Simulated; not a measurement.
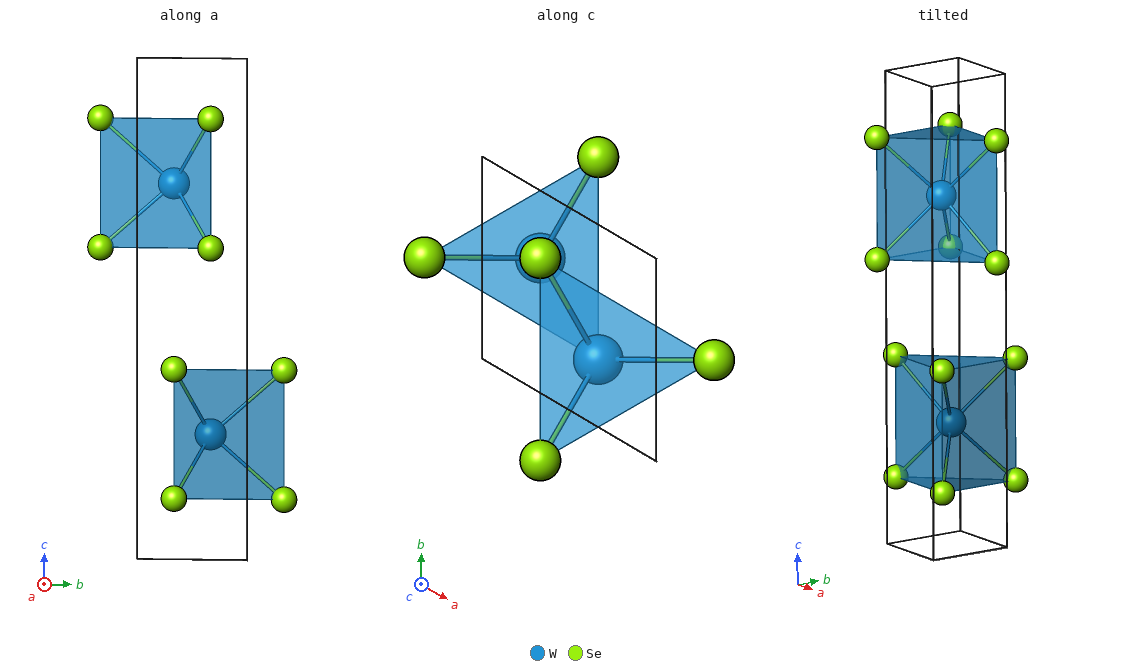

Structure drawing (polyhedral), viewed along the a axis, along the c axis and slightly off an axis. Atoms at the boundary of the unit cell (the box) are drawn once for each face, edge or corner they touch. Some neighbours outside the box are added.

Lattice: a = 3.290 Å, b = 3.304 Å, c = 12.970 Å, α = 90.21°, β = 90.57°, γ = 120.43°.

The composition is WSe2.

How is W coordinated?

Answer. Each W has six Se in a trigonal prismatic arrangement at about 2.5 Å. Some metal-metal contacts may not be counted.

Does the bonding give isolated units, chains, sheets or a framework?

Answer. The contacts within bonding distance build WSe2 layers parallel to (001).

From which higher-symmetry structure does this one deviate slightly?

Answer. Strictly the space group is P-1 (No. 2, within 0.01 Å). It is a distorted form of a primitive hexagonal structure, space group P6_3/mmc (No. 194) within 0.25 Å: 2H molybdenite (MoS₂) type.

Name the polyhedra and say how they connect.

Answer. The polyhedra are WSe6 trigonal prisms; they share edges.

It derives from a structure as deposited in the Crystallography Open Database. The cell was then strained or its atoms displaced on purpose. The program was used for an electronic-structure calculation on it.

Cost: the run behind this (6 atoms in its input) took 8.1 min of wall time on 2 threads of Arm Neoverse V2, with a peak memory of 4.3 GiB. Command: `dft run input.yaml --threads 2 --pin off --max-ram 6144MiB --backend cpu --events-out ev --progress --plain --runs-dir out`. The host was shared with other jobs. The program was a development build.
